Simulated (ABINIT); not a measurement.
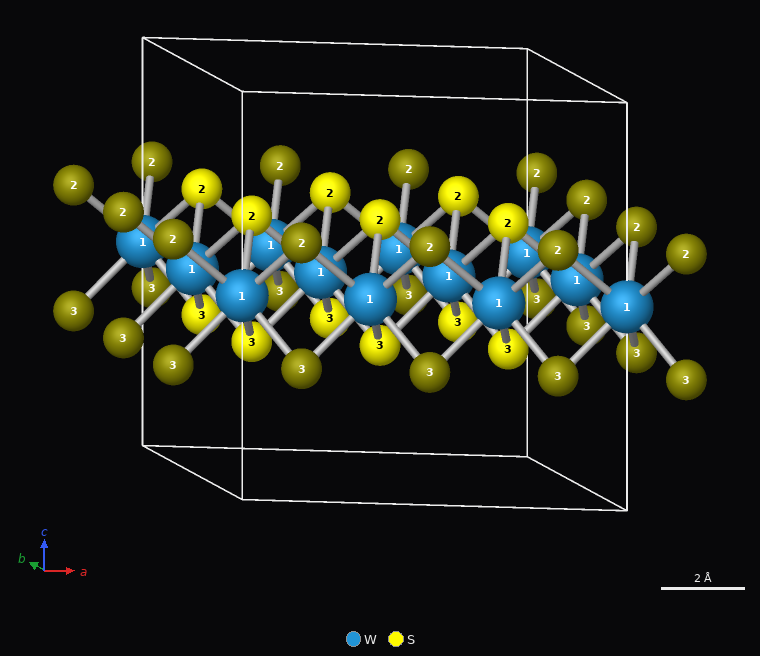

*The structure (ball-and-stick view of the 3 × 2 repeat of the cell, with the vacuum cut short, seen slightly off an axis; neighbours outside the cell are drawn fainter; atoms are numbered from 1 in the order of the input). An atom can appear more than once, as a periodic image.*

**Run report: WS2, phonon calculation (part 1 of 4)**

The run: phonon calculation of WS2 (3 atoms in the cell). Method and program: Kohn-Sham DFT of a periodic cell, LDA, PseudoDojo NC SR LDA v0.4.1 standard, no spin polarisation (ABINIT 10.8.3).

The structure derives from a Materials Project entry.

## The program's output
```
.Version 10.8.3 of ABINIT
 DATASET    1 : space group P-6 m 2 (#187); Bravais hP (primitive hexag.)
================================================================================
 Values of the parameters that define the memory need for DATASET  1.
     intxc =       0    ionmov =       0      iscf =       7    lmnmax =       8
     lnmax =       8     mgfft =     180  mpssoang =       4    mqgrid =    8531
     natom =       3  nloc_mem =       1    nspden =       1   nspinor =       1
    nsppol =       1      nsym =      12    n1xccc =    2501    ntypat =       2
    occopt =       1   xclevel =       1
       mpw =        9595          nfft =      184320          nkpt =          10
================================================================================
================================================================================

 DATASET    2 : space group P-6 m 2 (#187); Bravais hP (primitive hexag.)
================================================================================
 Values of the parameters that define the memory need for DATASET  2 (RF).
     intxc =       0      iscf =      -3    lmnmax =       8     lnmax =       8
     mgfft =     180  mpssoang =       4    mqgrid =    8531     natom =       3
  nloc_mem =       1    nspden =       1   nspinor =       1    nsppol =       1
      nsym =      12    n1xccc =    2501    ntypat =       2    occopt =       1
   xclevel =       1
      nfft =      184320          nkpt =          64
================================================================================
================================================================================

 DATASET    3 : space group P-6 m 2 (#187); Bravais hP (primitive hexag.)
================================================================================
 Values of the parameters that define the memory need for DATASET  3 (RF).
     intxc =       0      iscf =       7    lmnmax =       8     lnmax =       8
     mgfft =     180  mpssoang =       4    mqgrid =    8531     natom =       3
  nloc_mem =       1    nspden =       1   nspinor =       1    nsppol =       1
      nsym =      12    n1xccc =    2501    ntypat =       2    occopt =       1
   xclevel =       1
      nfft =      184320          nkpt =          64
================================================================================
================================================================================

--------------------------------------------------------------------------------
------------- Echo of variables that govern the present computation ------------
--------------------------------------------------------------------------------
 -outvars: echo values of preprocessed input variables --------
            acell      5.9026875603E+00  5.9026875549E+00  3.2031677160E+01 Bohr
              amu      1.83850000E+02  3.20660000E+01
          chkprim           0
      chksymtnons           0
           diemac      6.00000000E+00
             ecut      3.50000000E+01 Hartree
           ecutsm      5.00000000E-01 Hartree
           getddk1          0
           getddk2          0
           getddk3          2
           getwfk1          0
           getwfk2          1
           getwfk3          1
             iscf1          7
             iscf2         -3
             iscf3          7
              ixc           7
           jdtset        1    2    3
                       outvar_i_n : Printing only first  50 k-points.
           kptopt1          1
           kptopt2          2
           kptopt3          2
         kptrlatt        8    0    0      0    8    0      0    0    2
          kptrlen      4.72215004E+01
            natom           3
            nband1         13
            nband2         13
            nband3         13
           ndtset           3
            ngfft          32      32     180
             nkpt1         10
             nkpt2         64
             nkpt3         64
             nqpt1          0
             nqpt2          1
             nqpt3          1
            nstep          80
             nsym          12
           ntypat           2
        optdriver1          0
        optdriver2          1
        optdriver3          1
           prtden           0
        prtebands           0
           prteig           0
            prtwf1          1
            prtwf2          1
            prtwf3          0
           rfelfd1          0
           rfelfd2          2
           rfelfd3          3
           rfphon1          0
           rfphon2          0
           rfphon3          1
            rprim      1.0000000000E+00  0.0000000000E+00  0.0000000000E+00
                      -5.0000000050E-01  8.6602540350E-01  0.0000000000E+00
                       0.0000000000E+00  0.0000000000E+00  1.0000000000E+00
           shiftk      0.00000000E+00  0.00000000E+00  5.00000000E-01
          spgroup         187
           tolsym      1.00000000E-06
           tolvrs1     1.00000000E-15
           tolvrs2     0.00000000E+00
           tolvrs3     1.00000000E-08
           tolwfr1     0.00000000E+00
           tolwfr2     1.00000000E-18
           tolwfr3     0.00000000E+00
            typat      1  2  2
                       outvars : Printing only first  50 k-points.
           xangst      0.0000000000E+00  0.0000000000E+00  0.0000000000E+00
                      -8.8670248938E-11  1.8033926721E+00  1.5595665080E+00
                      -8.8670248938E-11  1.8033926721E+00  1.5390867060E+01
            xcart      0.0000000000E+00  0.0000000000E+00  0.0000000000E+00
                      -1.6756248601E-10  3.4079182476E+00  2.9471535753E+00
                      -1.6756248601E-10  3.4079182476E+00  2.9084523585E+01
             xred      0.0000000000E+00  0.0000000000E+00  0.0000000000E+00
                       3.3333333333E-01  6.6666666667E-01  9.2007470000E-02
                       3.3333333333E-01  6.6666666667E-01  9.0799253000E-01
            znucl       74.00000   16.00000

================================================================================

 chkinp: Checking input parameters for consistency, jdtset=   1.

 chkinp: Checking input parameters for consistency, jdtset=   2.

 chkinp: Checking input parameters for consistency, jdtset=   3.

================================================================================
== DATASET  1 ==================================================================

--- !DatasetInfo
iteration_state: {dtset: 1, }
dimensions: {natom: 3, nkpt: 10, mband: 13, nsppol: 1, nspinor: 1, nspden: 1, mpw: 9595, }
cutoff_energies: {ecut:  35.0, pawecutdg:  -1.0, }
electrons: {nelect:   2.60000000E+01, charge:   0.00000000E+00, occopt:   1.00000000E+00, tsmear:   1.00000000E-02, }
meta: {optdriver: 0, ionmov: 0, optcell: 0, iscf: 7, paral_kgb: 0, }
...

 Exchange-correlation functional for the present dataset will be:
  LDA: Perdew-Wang 92 LSD fit to Ceperley-Alder data - ixc=7
  J.P.Perdew and Y.Wang, PRB 45, 13244 (1992)

 Real(R)+Recip(G) space primitive vectors, cartesian coordinates (Bohr,Bohr^-1):
 R(1)=  5.9026876  0.0000000  0.0000000  G(1)=  0.1694144  0.0978114  0.0000000
 R(2)= -2.9513438  5.1118774  0.0000000  G(2)=  0.0000000  0.1956228  0.0000000
 R(3)=  0.0000000  0.0000000 32.0316772  G(3)=  0.0000000  0.0000000  0.0312191
 Unit cell volume ucvol=  9.6651790E+02 bohr^3
 Angles (23,13,12)=  9.00000000E+01  9.00000000E+01  1.20000000E+02 degrees

 getcut: wavevector=  0.0000  0.0000  0.0000  ngfft=  32  32 180
         ecut(hartree)=     35.000   => boxcut(ratio)=   2.03564

--- Pseudopotential description ------------------------------------------------
- pspini: atom type   1  psp file is ./W.upf
  74.00000  14.00000  180309                  znucl, zion, pspdat
12 -1012 3 -1 1380                            pspcod,pspxc,lmax,lloc,mmax
     nproj     2     2     2     2

- pspini: atom type   2  psp file is ./S.upf
  16.00000   6.00000  180309                  znucl, zion, pspdat
12 -1012 2 -1 1132                            pspcod,pspxc,lmax,lloc,mmax
     nproj     2     2     2     0

   7.42794390E+02                                ecore*ucvol(ha*bohr**3)
--------------------------------------------------------------------------------

================================================================================

--- !BeginCycle
iteration_state: {dtset: 1, }
solver: {iscf: 7, nstep: 80, nline: 4, wfoptalg: 0, }
tolerances: {tolvrs: 1.00E-15, }
...

     iter   Etot(hartree)      deltaE(h)  residm     vres2
 ETOT  1  -97.921314692869    -9.792E+01 5.292E-02 3.581E+02
 ETOT  2  -97.651511905888     2.698E-01 5.819E-03 9.368E+03
 ETOT  3  -98.088795952960    -4.373E-01 1.385E-03 1.084E+03
 ETOT  4  -98.137502939902    -4.871E-02 3.315E-04 1.010E+02
 ETOT  5  -98.139083883309    -1.581E-03 3.544E-05 7.925E+00
 ETOT  6  -98.139512041082    -4.282E-04 9.684E-06 7.978E+00
 ETOT  7  -98.139608653891    -9.661E-05 2.624E-06 3.156E-01
 ETOT  8  -98.139604526000     4.128E-06 1.465E-07 5.272E-01
 ETOT  9  -98.139623719760    -1.919E-05 1.579E-07 7.582E-03
 ETOT 10  -98.139623788264    -6.850E-08 6.721E-09 2.623E-03
 ETOT 11  -98.139623817057    -2.879E-08 5.479E-10 9.656E-05
 ETOT 12  -98.139623820691    -3.634E-09 6.653E-11 2.274E-05
 ETOT 13  -98.139623821285    -5.937E-10 1.065E-11 6.231E-07
 ETOT 14  -98.139623821323    -3.814E-11 1.408E-12 5.911E-08
 ETOT 15  -98.139623821313     1.023E-11 2.285E-13 1.258E-08
 ETOT 16  -98.139623821336    -2.262E-11 4.319E-14 2.195E-09
 ETOT 17  -98.139623821335     5.400E-13 1.224E-14 4.304E-10
 ETOT 18  -98.139623821305     2.971E-11 1.354E-15 1.264E-11
 ETOT 19  -98.139623821301     4.462E-12 3.300E-16 7.689E-12
 ETOT 20  -98.139623821347    -4.580E-11 5.156E-17 1.383E-12
 ETOT 21  -98.139623821361    -1.437E-11 1.355E-17 5.828E-14
 ETOT 22  -98.139623821366    -4.846E-12 2.809E-18 2.105E-14
 ETOT 23  -98.139623821366     0.000E+00 4.905E-19 6.137E-16

 At SCF step   23       vres2   =  6.14E-16 < tolvrs=  1.00E-15 =>converged.

 Cartesian components of stress tensor (hartree/bohr^3)
  sigma(1 1)= -3.23165017E-08  sigma(3 2)=  0.00000000E+00
  sigma(2 2)= -3.23145246E-08  sigma(3 1)=  0.00000000E+00
  sigma(3 3)= -4.91532908E-08  sigma(2 1)=  3.90948796E-14

--- !ResultsGS
iteration_state: {dtset: 1, }
comment   : Summary of ground state results
lattice_vectors:
- [  5.9026876,   0.0000000,   0.0000000, ]
- [ -2.9513438,   5.1118774,   0.0000000, ]
- [  0.0000000,   0.0000000,  32.0316772, ]
lattice_lengths: [   5.90269,    5.90269,   32.03168, ]
lattice_angles: [ 90.000,  90.000, 120.000, ] # degrees, (23, 13, 12)
lattice_volume:   9.6651790E+02
convergence: {deltae:  0.000E+00, res2:  6.137E-16, residm:  4.905E-19, diffor: null, }
etotal    :  -9.81396238E+01
entropy   :   0.00000000E+00
fermie    :  -2.52171241E-02
cartesian_stress_tensor: # hartree/bohr^3
- [ -3.23165017E-08,   3.90948796E-14,   0.00000000E+00, ]
- [  3.90948796E-14,  -3.23145246E-08,   0.00000000E+00, ]
- [  0.00000000E+00,   0.00000000E+00,  -4.91532908E-08, ]
pressure_GPa:   1.1159E-03
xred      :
- [  0.0000E+00,   0.0000E+00,   0.0000E+00,  W]
- [  3.3333E-01,   6.6667E-01,   9.2007E-02,  S]
- [  3.3333E-01,   6.6667E-01,   9.0799E-01,  S]
cartesian_forces: # hartree/bohr
- [  7.78534829E-27,   4.49487293E-27,  -0.00000000E+00, ]
- [ -3.89267414E-27,  -2.24743647E-27,   5.51516105E-06, ]
- [ -3.89267414E-27,  -2.24743647E-27,  -5.51516105E-06, ]
force_length_stats: {min:   8.98974586E-27, max:   5.51516105E-06, mean:   3.67677404E-06, }
...

 Integrated electronic density in atomic spheres:
 ------------------------------------------------
 Atom  Sphere_radius  Integrated_density
    1        2.00000         10.21416900
    2        2.00000          3.97355779
    3        2.00000          3.97355779
================================================================================

 ----iterations are completed or convergence reached----

 Mean square residual over all n,k,spin=   52.446E-22; max=  49.048E-20
 reduced coordinates (array xred) for    3 atoms
       0.000000000000      0.000000000000      0.000000000000
       0.333333333333      0.666666666667      0.092007470000
       0.333333333333      0.666666666667      0.907992530000
 rms dE/dt=  8.3278E-05; max dE/dt=  1.7666E-04; dE/dt below (all hartree)
    1       0.000000000000      0.000000000000      0.000000000000
    2       0.000000000000      0.000000000000     -0.000176659858
    3       0.000000000000      0.000000000000      0.000176659858

 cartesian coordinates (angstrom) at end:
    1      0.00000000000000     0.00000000000000     0.00000000000000
    2     -0.00000000008867     1.80339267205050     1.55956650804277
    3     -0.00000000008867     1.80339267205050    15.39086706047908

 cartesian forces (hartree/bohr) at end:
    1      0.00000000000000     0.00000000000000    -0.00000000000000
    2     -0.00000000000000    -0.00000000000000     0.00000551516105
    3     -0.00000000000000    -0.00000000000000    -0.00000551516105
 frms,max,avg= 2.5998719E-06 5.5151611E-06   0.000E+00  0.000E+00  0.000E+00 h/b

 cartesian forces (eV/Angstrom) at end:
    1      0.00000000000000     0.00000000000000    -0.00000000000000
    2     -0.00000000000000    -0.00000000000000     0.00028360098405
    3     -0.00000000000000    -0.00000000000000    -0.00028360098405
 frms,max,avg= 1.3369079E-04 2.8360098E-04   0.000E+00  0.000E+00  0.000E+00 e/A
 length scales=  5.902687560300  5.902687554900 32.031677159900 bohr
              =  3.123567737872  3.123567735015 16.950433568522 angstroms
 Fermi (or HOMO) energy (hartree) =  -0.02522   Average Vxc (hartree)=  -0.17636
 Eigenvalues (hartree) for nkpt=  10  k points:
 kpt#   1, nband= 13, wtk=  0.01563, kpt=  0.0000  0.0000  0.2500 (reduced coord)
  -2.73445   -1.42224   -1.41397   -1.41397   -0.56885   -0.50449   -0.26048   -0.12511
  -0.12511   -0.10056   -0.07678   -0.07678   -0.02522
 prteigrs : prtvol=0 or 1, do not print more k-points.

--- !EnergyTerms
iteration_state     : {dtset: 1, }
comment             : Components of total free energy in Hartree
kinetic             :  2.82286033158118E+01
hartree             :  2.24027898046440E+02
xc                  : -2.28736975730330E+01
Ewald energy        :  1.48322386663790E+02
psp_core            :  7.68526262987004E-01
local_psp           : -4.92397546667769E+02
non_local_psp       :  1.57842061304077E+01
total_energy        : -9.81396238213659E+01
total_energy_eV     : -2.67051520983847E+03
band_energy         : -1.79350732078130E+01
...

 Cartesian components of stress tensor (hartree/bohr^3)
  sigma(1 1)= -3.23165017E-08  sigma(3 2)=  0.00000000E+00
  sigma(2 2)= -3.23145246E-08  sigma(3 1)=  0.00000000E+00
  sigma(3 3)= -4.91532908E-08  sigma(2 1)=  3.90948796E-14

-Cartesian components of stress tensor (GPa)         [Pressure=  1.1159E-03 GPa]
- sigma(1 1)= -9.50784306E-04  sigma(3 2)=  0.00000000E+00
- sigma(2 2)= -9.50726138E-04  sigma(3 1)=  0.00000000E+00
- sigma(3 3)= -1.44613974E-03  sigma(2 1)=  1.15021107E-09

================================================================================
== DATASET  2 ==================================================================

--- !DatasetInfo
iteration_state: {dtset: 2, }
dimensions: {natom: 3, nkpt: 64, mband: 13, nsppol: 1, nspinor: 1, nspden: 1, mpw: 9595, }
cutoff_energies: {ecut:  35.0, pawecutdg:  -1.0, }
electrons: {nelect:   2.60000000E+01, charge:   0.00000000E+00, occopt:   1.00000000E+00, tsmear:   1.00000000E-02, }
meta: {optdriver: 1, rfelfd: 2, }
...

 mkfilename : getwfk/=0, take file _WFK from output of DATASET   1.

 Exchange-correlation functional for the present dataset will be:
  LDA: Perdew-Wang 92 LSD fit to Ceperley-Alder data - ixc=7
  J.P.Perdew and Y.Wang, PRB 45, 13244 (1992)
```

A run of the LDA phonon calculation behind this took 6.1 min on 4 MPI ranks of AMD EPYC 9R45 (Zen 5). The host was shared with other jobs, which can slow a run.
